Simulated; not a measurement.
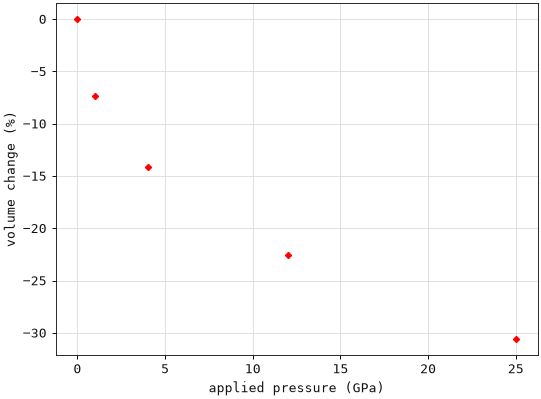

The figure shows the volume change against applied pressure.

Method: volume, enthalpy and cell of a crystal along a series of hydrostatic pressures at zero temperature, keeping its symmetry; changes are against the given cell; the k mesh follows the cell and the gap; plane waves with PAW datasets, Γ-centred k mesh; energies extrapolated to zero smearing. Level: PBE, no spin polarisation.

Question: For which of these solids was it computed?
A. AlN, P6_3mc (No. 186), 10.6 Å³/atom
B. AlNi, P4/mmm (No. 123), 12.1 Å³/atom
C. HfS₃, P2_1/m (No. 11), 22.8 Å³/atom

Answer: C, HfS₃: volume change from −30.59 % to 0.00 %. The others give: AlNi, volume change from −15.86 % to 1.29 %; AlN, volume change from −19.02 % to 1.65 %.

For AlN, limits of the calculation: far from the equilibrium volume.

For AlNi, limits of the calculation: no spin polarisation, a magnetic state may lie lower; state may not be the lowest; structure snapped to symmetry.

For HfS₃, limits of the calculation: a crossing between the sampled k points may be missed; narrow smearing for a metal; weakly bound, no dispersion correction.

Cost: 19 timed runs behind this (inputs of 2 to 8 atoms) needed 4.9 s to 8.5 min of wall time each (median 45 s), on 1 to 4 threads of various Arm Neoverse and Intel Xeon processors. The hosts were shared, so the times are rough. The program was a development build.
